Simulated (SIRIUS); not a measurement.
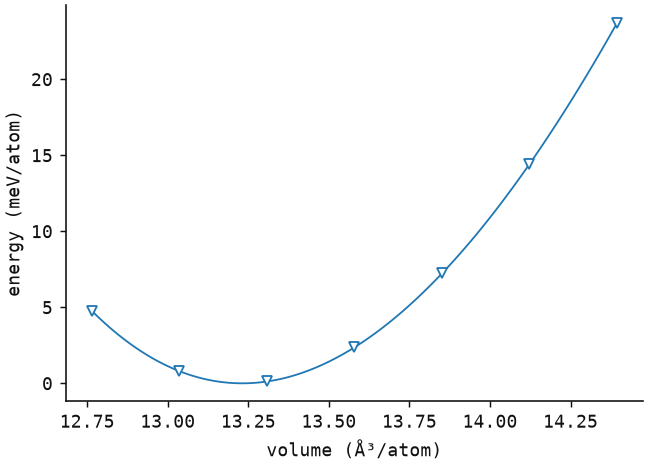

Plotted: energy against volume.

Computed with SIRIUS 7.12.0: plane-wave DFT, no spin polarisation; energies at scaled volumes of the given cell, shape and fractions fixed, counted from the fit's minimum, third-order Birch-Murnaghan fit. Level: PBEsol.

Question: For which of these solids was it computed?
A. CaF₂, Fm-3m (No. 225)
B. Cu, Fm-3m (No. 225)
C. SiRu, Pm-3m (No. 221)

Answer: A, CaF₂: energy from 0.12 meV/atom to 23.68 meV/atom, V0 13.23 Å³/atom, B0 86.8 GPa. The others give: SiRu, energy from 0.20 meV/atom to 40.23 meV/atom, V0 12.34 Å³/atom, B0 278 GPa; Cu, energy from 0.09 meV/atom to 57.96 meV/atom, V0 11.29 Å³/atom, B0 172 GPa.

Run times: 3 timed runs behind this (PBEsol equation of state) took 3.3 to 5.4 min of wall time each, on one thread of AMD EPYC 7R43 (Zen 3) or Intel Xeon Platinum 8259CL (Skylake/Cascade Lake). The hosts were shared with other jobs.
